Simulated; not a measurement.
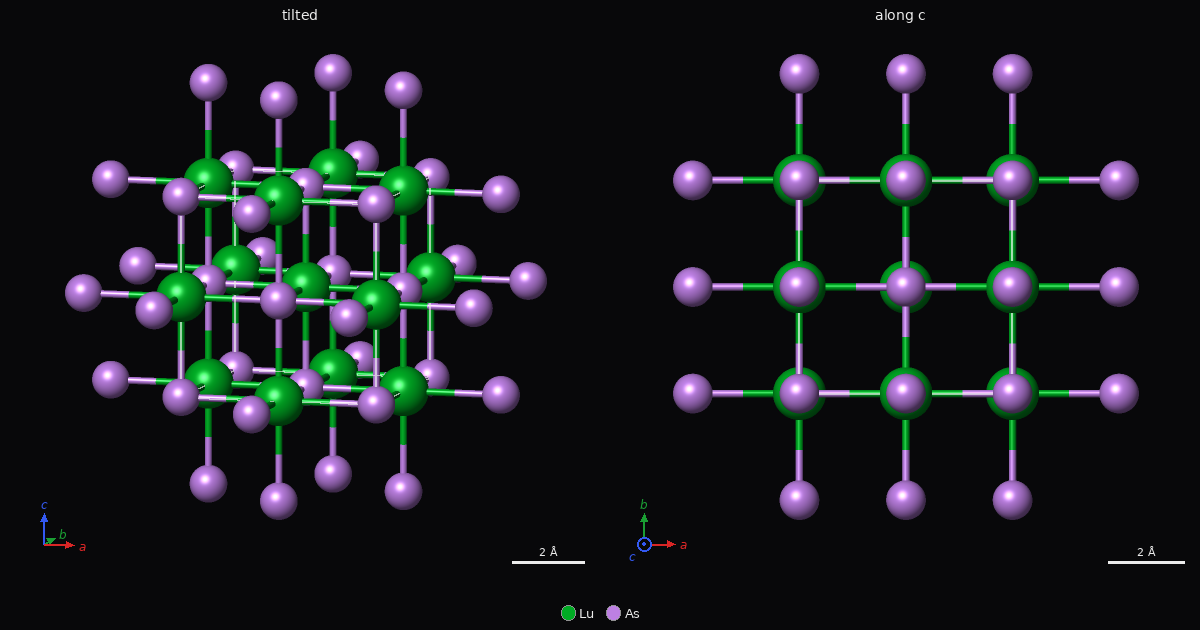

An orthographic ball-and-stick view of the structure, slightly off an axis and along the c axis. The box is the conventional unit cell; atoms on or close to its faces, edges and corners are drawn wherever they repeat. Some atoms of the next cells are drawn as well.

The cell is given by a = 5.68 Å, b = 5.68 Å, c = 5.68 Å, α = 90.00°, β = 90.00°, γ = 90.00°.

The composition is LuAs.

> Which Bravais lattice does it have?

Face-centred cubic.

> Name the space group.

Fm-3m (No. 225), with Lu on 4b and As on 4a.

> Which known structure type is this?

Rock salt (NaCl type).

> Describe the environment of the Lu atoms.

Each Lu has six As in an octahedral arrangement at about 2.8 Å.

> What is the topology of the bonding, in broad terms?

The bonds build a three-dimensional framework.

Provenance: a structure listed in the Materials Project. Earlier steps of the study may have refined or changed the cell and positions. A calculation with the program used it as input.

Run time: the run behind this (2 atoms in its input) took 45 s (wall time) on one thread (processor not recorded). The program was a development build.
